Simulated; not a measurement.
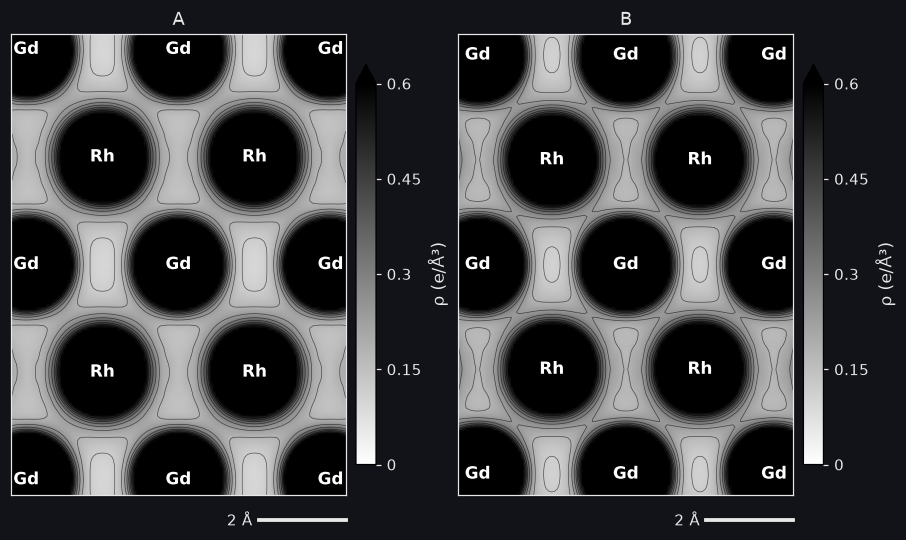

GdRh. The valence electron density of two cells that differ in size, on the (011) plane of each (indices in the axes of the calculation cell), at one length scale and on one colour scale; one has 19.5 and the other 21.1 Å³ an atom.

All numbers below come from Kohn-Sham DFT of a periodic cell, PBE, built-in PAW.

The density is the valence pseudo-density of a PAW calculation; it isn't the true density close to the nuclei.

The larger cell:

```
Gd Rh
1.0
     3.48020    0.00000    0.00000
     0.00000    3.48020    0.00000
     0.00000    0.00000    3.48020
Gd Rh
1 1
Direct
  0.00000 0.00000 0.00000
  0.50000 0.50000 0.50000
```

The smaller cell: a = 3.389 Å, b = 3.389 Å, c = 3.389 Å, α = 90.00°, β = 90.00°, γ = 90.00°.

Question: Which panel shows the smaller cell, and what does the compression change?

Answer: Panel B is the smaller cell, by 8 % in volume. From the larger cell to the smaller, the shortest Gd–Rh contact goes from 3.01 to 2.93 Å, and the density at its midpoint from 0.21 to 0.24 e/Å³; the pressure goes from −1.4 to 8 GPa.

Time and hardware: of two timed runs behind this (PBE single point; inputs of 2 atoms), the shorter took 4.4 s of wall time and the longer 5 s, on 2 threads of Intel Xeon at 2.7 GHz. The hosts were shared, and the program was a development build.
